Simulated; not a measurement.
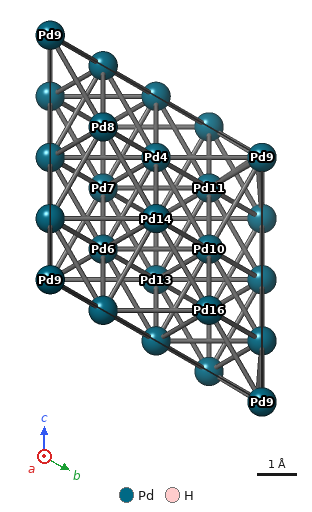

This is the input geometry for a relaxation of a defect cell of composition HPd$_{16}$. The picture is a ball-and-stick view of the cell of the calculation, seen along the a axis.

Case: H interstitial, charge +0, atoms relaxed.

These are results of DFT r2SCAN, scalar-relativistic, plane waves, PAW, not measurements.

The input:
```yaml
crystal:
  lattice:
    - [-3.9074846957, -3.9074846957, -3.9074846957]
    - [-3.9074846957, 3.9074846957, 3.9074846957]
    - [3.9074846957, 3.9074846957, -3.9074846957]
  atoms:
    - { symbol: Pd, position: [0.75, 0.0, 0.25] }
    - { symbol: Pd, position: [0.5, 0.0, 0.5] }
    - { symbol: Pd, position: [0.25, 0.0, 0.75] }
    - { symbol: Pd, position: [0.75, 0.5, 0.75] }
    - { symbol: Pd, position: [0.75, 0.25, 0.0] }
    - { symbol: Pd, position: [0.5, 0.25, 0.25] }
    - { symbol: Pd, position: [0.25, 0.25, 0.5] }
    - { symbol: Pd, position: [0.0, 0.25, 0.75] }
    - { symbol: Pd, position: [0.0, 0.0, 0.0] }
    - { symbol: Pd, position: [0.75, 0.75, 0.5] }
    - { symbol: Pd, position: [0.5, 0.75, 0.75] }
    - { symbol: Pd, position: [0.5, 0.5, 0.0] }
    - { symbol: Pd, position: [0.25, 0.5, 0.25] }
    - { symbol: Pd, position: [0.0, 0.5, 0.5] }
    - { symbol: Pd, position: [0.25, 0.75, 0.0] }
    - { symbol: Pd, position: [0.0, 0.75, 0.25] }
    - { symbol: H, position: [0.4823585145, -0.0220752043, -0.0051056633] }
basis:
  ecutwfc: 500
  xc_grid: 3
kpoints:
  mp_grid: { grid: [4, 4, 4], shift: [0.5, 0.5, 0.5] }
hamiltonian:
  xc: r2scan
scf:
  occupations: { method: gaussian, width: 0.1 }
output:
  forces: true
  stress: false
  eigenvalues: true
  write_density: true
  write_potential: true
  elf: true
  volumetric_format: npy
relax:
  adjacent_minimum: "off"
  f_tol: 0.02
  max_steps: 60
```

Command:
```bash
dft run input.yaml --threads 8 --pin off --max-ram 20480MiB --backend cpu --events-out ev --progress --plain --runs-dir out
```

Q: Predict the outcome.

A: Over 4 geometry steps the energy falls by 32.7 meV per cell of the calculation. Largest force component: 0.53 eV/Å at the start, 0.0039 eV/Å at the end. The largest move is that of H17, 0.12 Å roughly along [3 3 1]. By element the largest moves are H 0.12 Å, Pd 0.03 Å. The cell doesn't change. Some distances before and after: Pd15–H17 1.819 → 1.959 Å, Pd5–H17 2.089 → 1.992 Å, Pd11–H17 1.921 → 1.971 Å, Pd11–Pd15 2.763 → 2.795 Å. Among the angles between lasting bonds that change: Pd1–H17–Pd3 171.8° → 179.0°, Pd11–H17–Pd15 95.2° → 90.7°, Pd5–H17–Pd6 85.1° → 89.3°. Cost: 110 s on 8 threads of Intel(R) Xeon(R) 6975P-C (Granite Rapids), with other jobs on the host, peak memory 3.4 GiB.

The end point in the same view:

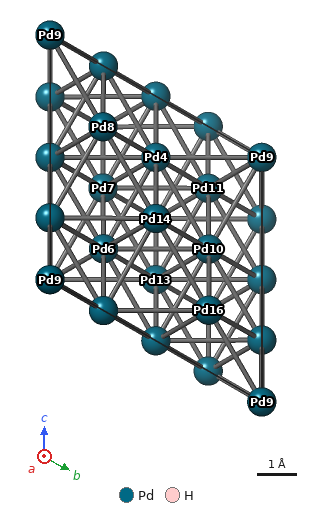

Limits of the set-up: the periodic images lie only 6.8 Å apart, so the values are limited by the cell's size.
